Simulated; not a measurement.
One cell, run at 4 values of the plane-wave cutoff (density cutoff scaled with it).
- system: ZrS (Fm-3m, 2 atoms in the cell)
- method: DFT LDA, scalar-relativistic, plane waves, PAW; 14×14×14 k-mesh, Fermi–Dirac smearing of 0.15 eV
ΔE is the free energy less its value at the largest setting, 500 eV.
Dashed lines or grey bands mark the tolerance: 1 meV/atom.
Values: 250 eV, 300 eV, 420 eV and 500 eV.

Q: How do the results converge (to 1 meV/atom)?

A: The free energy is within 1 meV/atom of the largest setting's value from 420 eV on. It is off by 150 meV/atom at 250 eV and 25 meV/atom at 300 eV (always above it). The smaller bases give higher energies, which fall towards the limit as the basis grows.

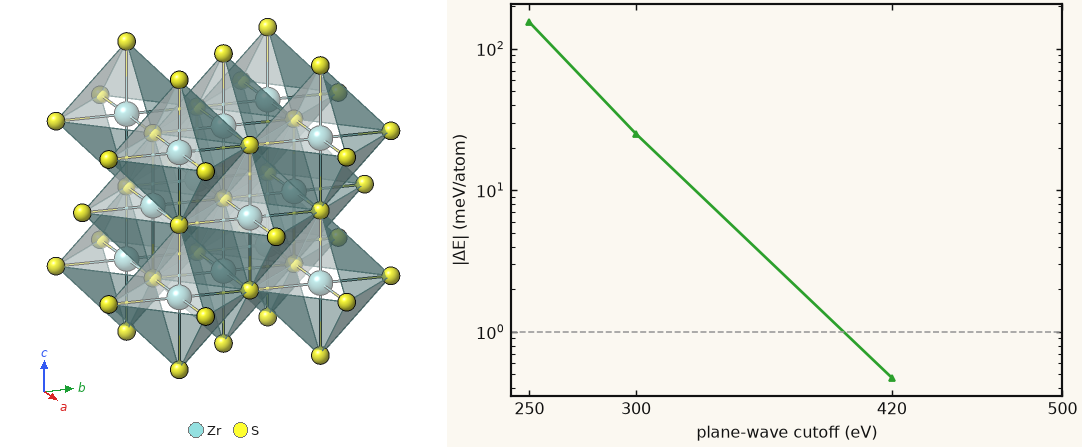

Beside the plot: the structure in its conventional cell.

Cost: 4 timed runs behind this (LDA phonon) needed 39 to 93 s of wall time each, on one thread of Intel Xeon at 2.5 GHz (Skylake/Cascade Lake). The hosts were shared, so the times are rough. The program was a development build.
